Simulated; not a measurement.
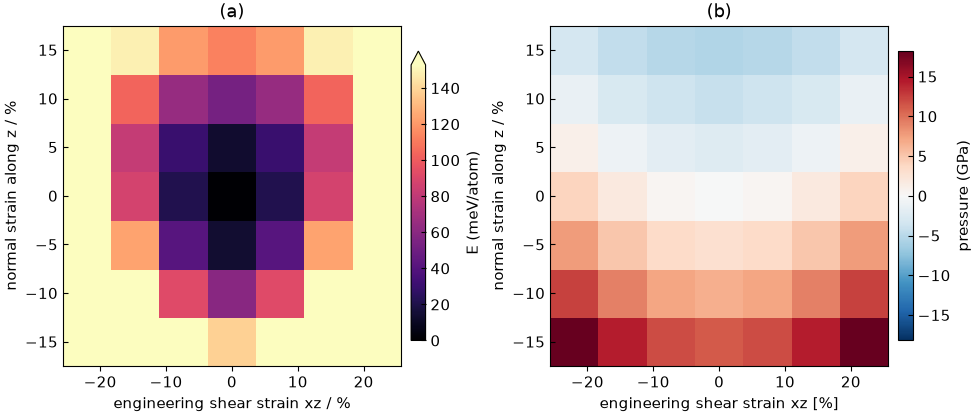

CdSe (F-43m, No. 216; 2 atoms in the cell). The energy is mapped over two homogeneous strains. First axis: engineering shear strain xz. Second axis: normal strain along z. Nothing is relaxed (fractional coordinates fixed). Grid: 7 × 7 points; 28 points were computed and 21 follow by symmetry. Points are written as (first, second). All energies are given in meV/atom relative to the lowest grid point. The band gap closes in part of the range. These are results of DFT PBEsol, scalar-relativistic, plane waves, PAW, not measurements. Settings: cutoff 420 eV, k-mesh 10×10×10, gaussian smearing 0.05 eV, no spin polarisation.

Panel (a) is the energy and panel (b) the computed pressure on the same grid.

Drawn: one coloured cell a grid point, one colour for all values above the top of the scale.

> How does the pressure vary over the map, and what is it at the lowest grid point?

It runs from −5.5 GPa at (0.0 %, 15 %) to 18.2 GPa at (−22.0 %, −15 %). At the lowest grid point, (0.0 %, 0 %), it is 0.0 GPa.

The run behind this (2 atoms in its input) took 9.7 min of wall time on one thread of Arm Neoverse V2. Launch command: `dft run input.yaml --threads 1 --pin off --max-ram 2048MiB --backend cpu --events-out ev --progress --plain --runs-dir out`. The host was shared with other jobs. The program was a development build.
